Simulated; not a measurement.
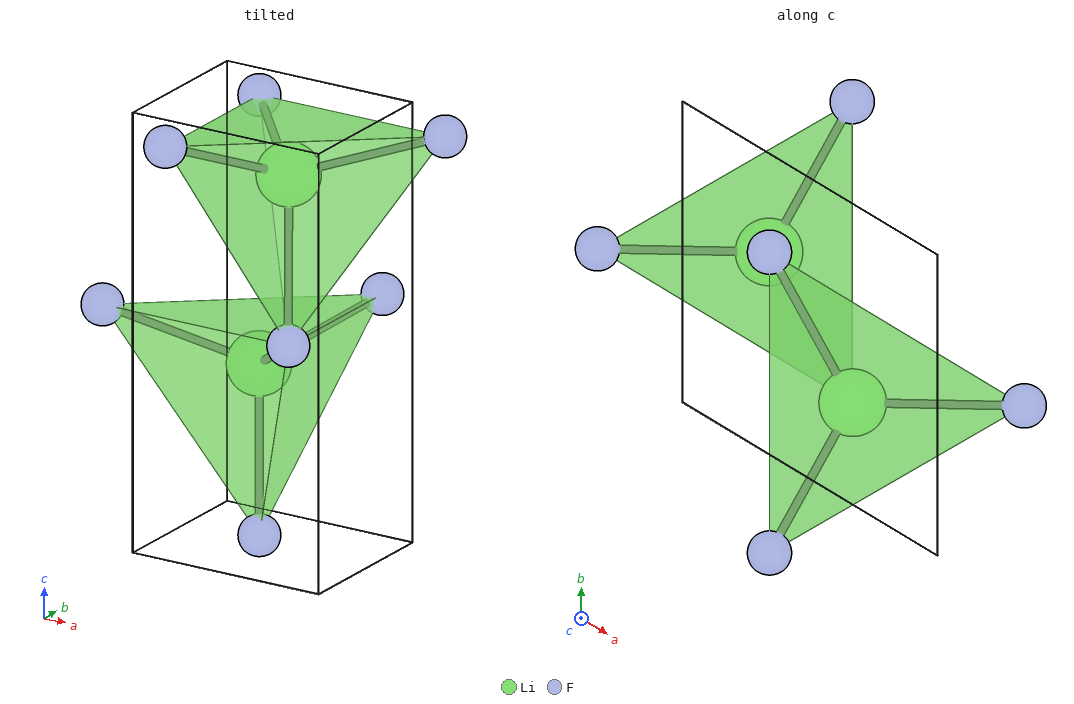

View slightly off an axis and along the c axis, drawn as a polyhedral model. The edges of the unit cell are marked. Some atoms of the next cells are drawn as well.

LiF, a = 3.081 Å, b = 3.115 Å, c = 4.785 Å, α = 90.00°, β = 90.00°, γ = 121.10°. Strictly the space group is P2_1 (No. 4, within 0.01 Å). It is a distorted form of a primitive hexagonal structure, space group P6_3mc (No. 186) within 0.25 Å: wurtzite. The initial geometry was a structure listed in the Materials Project. The cell was then strained or its atoms displaced on purpose. An electronic-structure calculation with the program was run on it.

This one geometry was computed with an electronic-structure code (DFT, plane waves, PAW) at three levels of theory: HSE06, PBE and r2SCAN. It was relaxed with r2SCAN and then strained.

### Which level gives the highest pressure at this volume, and what does that say about its equilibrium volume?

Highest: PBE (3.0 GPa), which points to the largest equilibrium volume. Lowest, with the smallest volume: r2SCAN (0.0 GPa). Levels within 0.5 GPa of each other can't be told apart.

### How does the band gap change with the level of theory?

PBE: a gap of 7.85 eV, direct; r2SCAN: a gap of 8.58 eV, direct; HSE06: a gap of 10.03 eV, direct.

### Collect the results in a table.

| level | cutoff (eV) | k-mesh of the run's cell | gap (eV) | pressure (GPa) |
| --- | --- | --- | --- | --- |
| HSE06 | 420 | 6×6×4 | 10.03 | 0.8 |
| PBE | 420 | 12×12×6 | 7.85 | 3.0 |
| r2SCAN | 500 | 12×12×6 | 8.58 | 0.0 |

Gaps are taken on the k-mesh, the band path or extra points of each run.

Wall-clock times with 4 atoms in the input: PBE single point, 9.8 s; r2SCAN single point, 17 s; HSE06 single point, 56 s. They ran on 4 threads of Arm Neoverse N1. Launch command: `dft run input.yaml --threads 4 --pin off --max-ram 3686MiB --backend cpu --events-out ev --progress --plain --runs-dir out`. This isn't a like-for-like benchmark. The hosts were shared with other jobs. The program was a development build.
